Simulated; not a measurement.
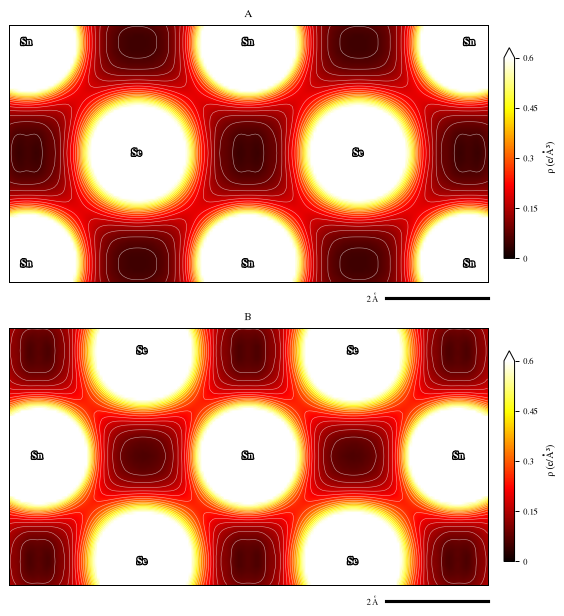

SnSe. The valence charge density (pseudo) of two cells that differ in size and shape, on the (110) plane of each (indices in the axes of the calculation cell), at one length scale and on one colour scale: A has 28.7 Å³ an atom and B 25.3.

Level of theory: DFT LDA, scalar-relativistic, plane waves, PAW.

The larger cell:

```cif
data_structure
_symmetry_space_group_name_H-M 'P 1'
_symmetry_Int_Tables_number 1
_cell_length_a 4.3103
_cell_length_b 4.3103
_cell_length_c 4.3632
_cell_angle_alpha 59.593
_cell_angle_beta 59.593
_cell_angle_gamma 60.813
_cell_volume 57.30
loop_
_atom_site_label
_atom_site_type_symbol
_atom_site_fract_x
_atom_site_fract_y
_atom_site_fract_z
_atom_site_occupancy
Sn1 Sn 0.00000 0.00000 0.00000 1
Se1 Se 0.50000 0.50000 0.50000 1
```

The smaller cell: a = 4.150 Å, b = 4.150 Å, c = 4.150 Å, α = 60.00°, β = 60.00°, γ = 60.00°.

Question: What changes from the larger cell to the smaller?

Answer: From the larger cell to the smaller, one Sn–Se contact goes from 3.09 to 2.93 Å, and the density at its midpoint from 0.2 to 0.25 e/Å³; the pressure goes from −5 to 0.7 GPa; the Kohn–Sham gap goes from 0.43 eV to 0.76 eV.

Cost: of two timed runs behind this (LDA single point; inputs of 2 atoms), the shorter took 6 s of wall time and the longer 14 s, on one thread of Intel Xeon at 2.5 GHz (Skylake/Cascade Lake). Launch command: `dft run input.yaml --threads 1 --pin off --max-ram 2560MiB --backend cpu --events-out ev --progress --plain --runs-dir out`. The hosts were shared with other jobs. The program was a development build.
